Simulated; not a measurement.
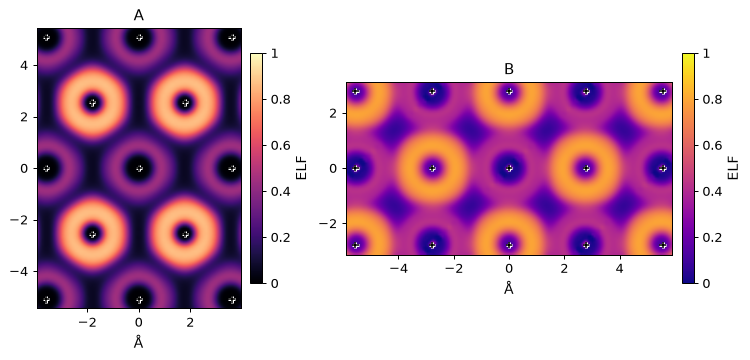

The ELF of 2 systems, each on a plane through atoms (crosses mark nuclei in the plane).

Level of theory: Kohn-Sham DFT of a periodic cell, revPBE with D4, built-in PAW.

System 1: GeSe, the (010) plane of the conventional cell. Space group Fm-3m; a cell that goes back to a database of computed crystals (as listed there, or changed since), not necessarily the ambient phase.

```
Se Ge
1.0
     5.55798    0.00000    0.00000
     0.00000    5.55798    0.00000
     0.00000    0.00000    5.55798
Se Ge
4 4
Direct
  0.50000 0.00000 0.00000
  0.00000 0.50000 0.00000
  0.00000 0.00000 0.50000
  0.50000 0.50000 0.50000
  0.00000 0.00000 0.00000
  0.50000 0.50000 0.00000
  0.50000 0.00000 0.50000
  0.00000 0.50000 0.50000
```

System 2: PbS, the (011) plane of the conventional cell. Space group Pm-3m; a cell that goes back to a database of computed crystals (as listed there, or changed since), not necessarily the ambient phase.

> Which map belongs to which system?

Panel A is system 2, PbS: the plane holds Pb and S. Pb–S (3.12 Å): the ELF peaks at about 0.85 in the valence shell of S, 0.8 Å from its nucleus, and drops to about 0.20 between the two atoms. Panel B is system 1, GeSe: the plane holds Se and Ge. Ge–Se (2.78 Å): the ELF is about 0.50 at the midpoint.

Of two timed runs behind this (revPBE+D4 cell relaxation; inputs of 2 atoms), the shorter took 1.8 s of wall time and the longer 3.7 s, on 2 threads of Intel Xeon 6975P-C (Granite Rapids) or Intel Xeon Platinum 8488C (Sapphire Rapids). Launch command: `dft run input.yaml --threads 2 --pin off --max-ram 5632MiB --backend cpu --events-out ev --progress --plain --runs-dir out`. The hosts were shared, and the program was a development build.
